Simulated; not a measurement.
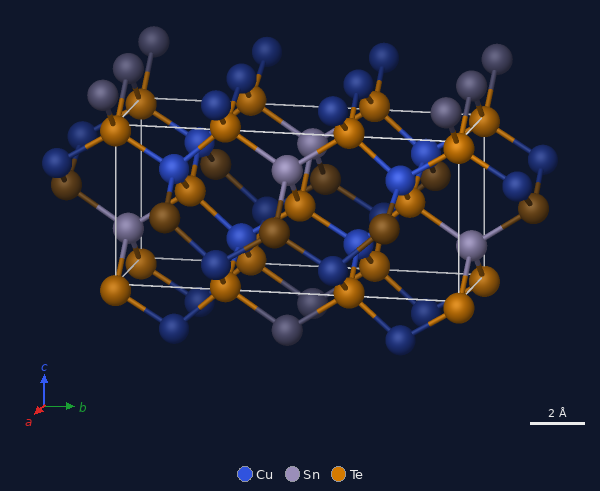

Figure 1. The structure (ball-and-stick view of the cell 2 times as large as that of the calculation, set on its symmetry axes, seen slightly off an axis; neighbours outside the cell are drawn fainter). Near neighbours in the crystal (not all of them lie inside the picture): Cu has 4 Te at 2.59 to 2.60 Å; Sn has 4 Te at 2.82 to 2.89 Å; Te has 3 Cu at 2.59 to 2.60 Å and 1 Sn at 2.82 Å; Te has 2 Cu at 2.60 Å and 2 Sn at 2.89 Å.

## Cu$_{2}$SnTe$_{3}$: single-point calculation

The run: single-point calculation of Cu$_{2}$SnTe$_{3}$ (Imm2, 6 atoms in the cell). Method and program: DFT PBE, scalar-relativistic, plane waves, PAW, no spin polarisation.

The structure derives from a Materials Project entry.

**What the program printed**
```
basis.fft_grid_basis auto: the FFT boxes are laid along the combinations [[1, 1, 0], [0, 1, 1], [0, 0, 1]] of the cell's own vectors, 6.114, 4.410 and 7.554 Å long. The dense box has 45×30×54 points. Along the cell's own vectors, as sized, it would have 54×54×54, 2.16 times as many. Of the 4 symmetry operations that the crystal satisfies within crystal.symmetry.tolerance (time reversal apart; of a slab, those that keep its plane) the dense box along the cell's own vectors carries 4, and the one as laid loses 3 of those. basis.fft_grid_basis: typed keeps the cell's own vectors: state it where this run's energies or levels are differenced outside the engine with another run's, or held beside a run that keeps those vectors.
Engine: dft, x86_64-unknown-linux-gnu
Pseudopotentials: kind: paw
Pseudopotential: Cu, paw, valence charge 19, recommended cutoff 420 eV (normal), Cu.paw
Pseudopotential: Sn, paw, valence charge 14, recommended cutoff 420 eV (normal), Sn.paw
Pseudopotential: Te, paw, valence charge 16, recommended cutoff 420 eV (normal), Te.paw
Functional definition: PBE
  parameter kappa = 0.804
  parameter beta = 0.06672455060314922
  exchange = pbe_x(kappa = kappa, mu = beta*pi^2/3)
  correlation = pbe_c(beta = beta)
Crystal: 6 atoms, lattice volume = 176.506 Å³
Basis set: ecut = 420 eV, 3441 PW (Γ), FFT grids on a1+a2, a2+a3, a3, exchange–correlation on 90×60×108 points (8 copies of the dense FFT grid, shifted against one another)
Bands: 60, of which v1, the nominal top of the filled ones, is band 50 counted from 1 (49 counted from 0)
Symmetry: 4 space group operations
Space group: Imm2 (ITA 44), of the structure as read, at distance tolerance 5.6e-5 Å
k-points: 95 of 512 (time reversal used)
Non-local potential: Cu, projectors of the file, l = 0: 3, l = 1: 2, l = 2: 3, l = 3: 1
Non-local potential: Sn, projectors of the file, l = 0: 2, l = 1: 2, l = 2: 2, l = 3: 2
Non-local potential: Te, projectors of the file, l = 0: 2, l = 1: 2, l = 2: 2, l = 3: 2
PAW form: soft (Blöchl's): semilocal exchange-correlation on the pseudo side does not see the compensation charge
PAW one-centre angular grid: Cu, 590 points (default); XC on 64 Gauss nodes
PAW one-centre angular grid: Sn, 590 points (default); XC on 64 Gauss nodes
PAW one-centre angular grid: Te, 590 points (default); XC on 64 Gauss nodes
Initial density: superposition of atomic densities (neutral atoms: chi_scale 0, normalization atom), corrected by the library's trained network
Initial wavefunctions: pseudopotential atomic-orbital guess
Functional: x = pbe(κ = 0.804, μ = 0.2195149727645171), c = pbe(β = 0.06672455060314922)
SCF iter   1: F=—  HF=-40215.247689 eV  |F-HF|=—  |Δ(HF+E_count)|=         —  Δρ=2.00e-3  dr2=8.32e-3  ethr=1.77e-3  ⟨swp⟩=6.9  Hψ=22307  notcnv=0  defer=98
preconditioner: auto → Kerker (q_TF=auto, 2.482 Å⁻¹)  [metal: Δε(μ)=0.010 eV  Ē_g=7.849 eV  σ=0.050 eV  W_gap=0.11  n_scr=38 (ndim 8)  ℏωp=18.5 eV  f_vac=0.124  D(μ)=0.73/eV (n_scr^D=0)]
SCF iter   2: F=—  HF=-40215.247980 eV  |F-HF|=—  |Δ(HF+E_count)|=   2.91e-4  Δρ=1.91e-3  dr2=3.73e-3  ethr=8.32e-6  ⟨swp⟩=2.3  Hψ=10459  notcnv=0  defer=284
SCF iter   3: F=—  HF=-40215.247386 eV  |F-HF|=—  |Δ(HF+E_count)|=   5.94e-4  Δρ=8.04e-4  dr2=2.11e-3  ethr=3.73e-6  ⟨swp⟩=2.0  Hψ=7628  notcnv=0  defer=284
SCF iter   4: F=—  HF=-40215.247315 eV  |F-HF|=—  |Δ(HF+E_count)|=   7.05e-5  Δρ=2.79e-4  dr2=4.38e-4  ethr=2.11e-6  ⟨swp⟩=1.6  Hψ=5827  notcnv=0  defer=284
SCF iter   5: F=—  HF=-40215.247339 eV  |F-HF|=—  |Δ(HF+E_count)|=   2.37e-5  Δρ=1.25e-4  dr2=7.19e-5  ethr=4.38e-7  ⟨swp⟩=2.0  Hψ=7132  notcnv=0  defer=284
SCF iter   6: F=—  HF=-40215.247319 eV  |F-HF|=—  |Δ(HF+E_count)|=   2.00e-5  Δρ=6.40e-5  dr2=1.34e-5  ethr=7.19e-8  ⟨swp⟩=2.0  Hψ=7353  notcnv=0  defer=284
SCF iter   7: F=—  HF=-40215.247322 eV  |F-HF|=—  |Δ(HF+E_count)|=   3.16e-6  Δρ=5.60e-5  dr2=4.96e-6  ethr=1.34e-8  ⟨swp⟩=2.0  Hψ=7045  notcnv=0  defer=284
SCF iter   8: F=—  HF=-40215.247323 eV  |F-HF|=—  |Δ(HF+E_count)|=   3.38e-7  Δρ=1.72e-5  dr2=5.61e-7  ethr=4.96e-9  ⟨swp⟩=2.0  Hψ=7220  notcnv=0  defer=284
SCF iter   9: F=-40215.247323 eV  HF=-40215.247323 eV  |F-HF|=3.45e-8  |Δ(HF+E_count)|=   1.09e-7  Δρ=4.80e-6  dr2=6.61e-8  ethr=1.00e-10  ⟨swp⟩=10.0  Hψ=27045  notcnv=0
SCF 1 converged in 9 iterations: F = -40215.247323 eV  dr2 = 6.61e-8
  greatest PAW one-centre occupation: 1.000 electrons in one spin orbital (limit 2), on the Cu atom at site 1 (counted from 0), in its partial waves of l = 0
```

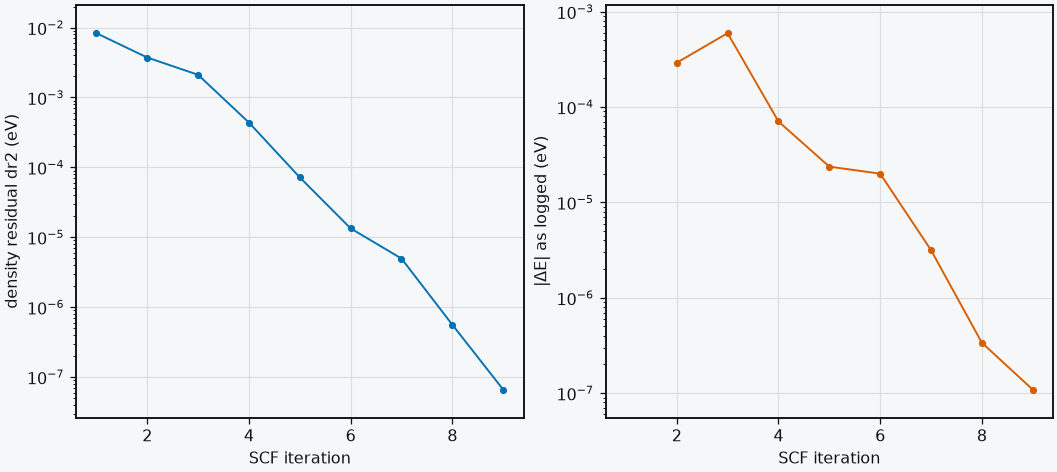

Figure 2. Convergence of the self-consistent field: density residual dr2 and size of the energy change against the SCF iteration. The residual falls at every step.

```
SCF converged after 9 iterations
Free energy (F): -40215.247323 eV
Harris-Foulkes:  -40215.247323 eV  (|F-HF|=3.45e-8)
Internal energy: -40215.246270 eV  (E = F + TS)
E sigma→0 (E₀):  -40215.246797 eV
Entropy (-TS):   -0.001052 eV (-0.175 meV/atom)
Fermi energy:    8.494679 eV
--- Per-component energies (eV) ---
  E_band       = -1952.636595
  E_kinetic    = 1326.679277
  E_local      = -17089.771456  (includes V_loc(G=0)·N_el)
  E_nonlocal   = -169.720998
  E_hartree    = 8519.032362
  E_xc         = -930.774211
  E_vxc        = -634.614550  (∫ρ·V_xc dr)
  E_paw        = -21462.676629  (= ΣΔE_a)
  E_vpaw       = -2423.295991  (= ΣTr[D̂ρ^β])
  E_aug_tail   = -0.000005  (compensation charges beyond the density's cutoff)
  E_ewald      = -10408.014611
  E_smearing   = -0.001052  (= −TS)
  E_closure    = 0.000000  (closes the sum)
  Σ components = -40215.247323   (vs F -40215.247323, Δ=0.00e0)
--- Forces (eV/Å), atoms counted from 1 ---
  atom   1  Cu     0.00000000    -0.00659446     0.01155970
  atom   2  Cu     0.00000000     0.00659446     0.01155970
  atom   3  Sn     0.00000000    -0.00000000    -0.01319164
  atom   4  Te     0.00000000     0.01506117    -0.00444974
  atom   5  Te     0.00000000    -0.01506117    -0.00444974
  atom   6  Te     0.00000000    -0.00000000    -0.00101812
  max |Σ_I F_I| component: 1.02e-5 eV/Å
--- Stress (GPa, compression-positive) ---
        0.202349      -0.000000      -0.000000
       -0.000000       0.283460       0.000000
       -0.000000       0.000000       0.290530
  P = ⅓ Tr σ = 0.2588 GPa (2.588 kbar)
--- Band table (eV; the first three rows and the last of 95) ---
  k-point 0: bands = ["-103.7280", "-103.7280", "-61.1478", "-61.1478", "-61.1125", "-61.1125", "-61.0945", "-61.0944", "-28.9225", "-28.9216", "-28.8225", "-28.7981", "-28.7736", "-28.5575", "-28.5570", "-28.5068", "-28.5067", "-28.5043", "-28.5040", "-28.3807", "-28.3799", "-28.3793", "-28.3784", "-13.7294", "-13.7274", "-13.7053", "-13.6853", "-13.6847", "-4.1253", "-2.9058", "-2.6473", "1.1471", "3.6580", "3.9922", "4.2534", "5.0281", "5.1107", "5.1663", "5.1907", "5.3637", "6.0196", "6.1002", "6.1003", "6.2060", "6.3399", "6.3993", "7.1611", "8.1103", "8.4690", "8.5999", "8.6293", "10.0087", "10.8261", "11.0192", "11.6798", "11.6891", "12.9120", "14.4500", "14.5304", "14.7319"]
  k-point 1: bands = ["-103.7280", "-103.7280", "-61.1478", "-61.1478", "-61.1125", "-61.1125", "-61.0945", "-61.0944", "-28.9223", "-28.9217", "-28.8225", "-28.7981", "-28.7736", "-28.5574", "-28.5569", "-28.5068", "-28.5067", "-28.5044", "-28.5041", "-28.3805", "-28.3798", "-28.3793", "-28.3785", "-13.7304", "-13.7261", "-13.7053", "-13.6852", "-13.6851", "-4.0411", "-2.8890", "-2.6367", "1.1134", "3.6603", "4.0784", "4.3202", "4.9405", "5.0392", "5.1551", "5.1556", "5.1975", "6.0128", "6.0767", "6.0940", "6.1233", "6.3402", "6.3779", "6.9202", "7.6208", "8.2281", "8.3272", "8.9955", "10.4823", "10.8024", "11.2517", "12.1387", "12.1795", "12.8456", "13.5755", "13.9305", "14.3373"]
  k-point 2: bands = ["-103.7280", "-103.7280", "-61.1478", "-61.1478", "-61.1125", "-61.1125", "-61.0945", "-61.0944", "-28.9220", "-28.9217", "-28.8226", "-28.7981", "-28.7736", "-28.5572", "-28.5569", "-28.5068", "-28.5067", "-28.5044", "-28.5042", "-28.3802", "-28.3797", "-28.3793", "-28.3788", "-13.7333", "-13.7225", "-13.7051", "-13.6860", "-13.6849", "-3.8029", "-2.8498", "-2.6385", "1.0002", "3.6273", "4.2392", "4.4755", "4.6146", "4.7881", "5.1118", "5.1340", "5.1800", "5.9568", "6.0065", "6.0942", "6.1050", "6.3484", "6.4171", "6.5835", "6.9652", "7.5003", "7.9476", "9.2616", "10.5428", "11.0679", "11.4487", "12.2670", "12.9967", "13.1420", "13.1708", "13.7900", "13.9575"]
  k-point 94: bands = ["-103.7280", "-103.7280", "-61.1478", "-61.1478", "-61.1125", "-61.1125", "-61.0945", "-61.0944", "-28.9225", "-28.9216", "-28.8225", "-28.7981", "-28.7736", "-28.5576", "-28.5568", "-28.5070", "-28.5065", "-28.5043", "-28.5041", "-28.3807", "-28.3799", "-28.3793", "-28.3785", "-13.7294", "-13.7274", "-13.7053", "-13.6853", "-13.6847", "-3.8230", "-3.3417", "-2.6903", "1.2459", "3.8768", "4.4917", "4.8760", "4.9581", "5.0471", "5.1069", "5.1485", "5.4213", "5.8266", "6.0397", "6.0812", "6.0954", "6.5083", "6.6951", "6.7387", "7.5322", "7.6702", "8.4809", "8.7865", "9.6185", "10.8484", "11.0320", "11.6008", "11.8036", "12.5738", "13.3776", "13.7289", "14.0399"]
```

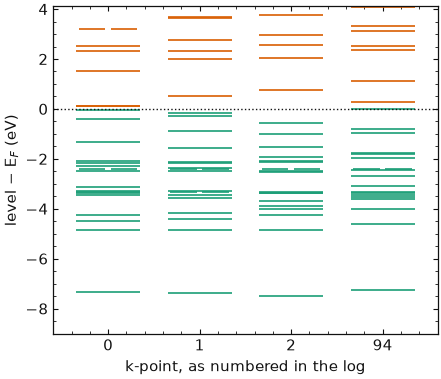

Figure 3. Kohn–Sham levels near the Fermi level (dotted) at the few k-points that the log prints; levels within 0.02 eV of each other stand side by side. The system is metallic on the full mesh.

This output came from the following input.

**Input**
```yaml
crystal:
  lattice:
    - [-2.2049552051, 6.546773609, 3.0568342843]
    - [2.2049552051, -6.546773609, 3.0568342843]
    - [2.2049552051, 6.546773609, -3.0568342843]
  atoms:
    - { symbol: Cu, position: [0.569143, 0.7394505, 0.8296925] }
    - { symbol: Cu, position: [0.909758, 0.7394505, 0.1703075] }
    - { symbol: Sn, position: [0.266153, 0.766153, 0.5] }
    - { symbol: Te, position: [0.69904, 0.01875, 0.68029] }
    - { symbol: Te, position: [0.33846, 0.01875, 0.31971] }
    - { symbol: Te, position: [0.959448, 0.959448, 0.0] }
basis:
  ecutwfc: 420
  ecutrho_ratio: 4
kpoints:
  mp_grid: { grid: [8, 8, 8] }
hamiltonian:
  xc: pbe
scf:
  occupations: { method: gaussian, width: 0.05 }
output:
  forces: true
  stress: true
  eigenvalues: true
```

Launched with:
```bash
dft run input.yaml --threads 8 --pin off --max-ram 15360MiB --backend cpu --events-out ev --progress --plain --runs-dir out
```

**Results in brief**

| quantity | value |
| --- | --- |
| outcome | converged |
| space group (tolerance 0.01 Å) | Imm2 (44) |
| electrons treated | 100 |
| free energy | −40215.2473 eV |
| Fermi energy | 8.495 eV |
| gap on the k-point mesh | none (metallic) |
| pressure | 0.26 GPa |
| largest force (length of the vector) | 0.016 eV/Å |
| hardware | 8 threads of AMD EPYC (Zen 5), 64 GiB of memory available, shared host |
| wall time | 4 s (CPU time 31 s) |
| peak memory | 1.2 GiB |
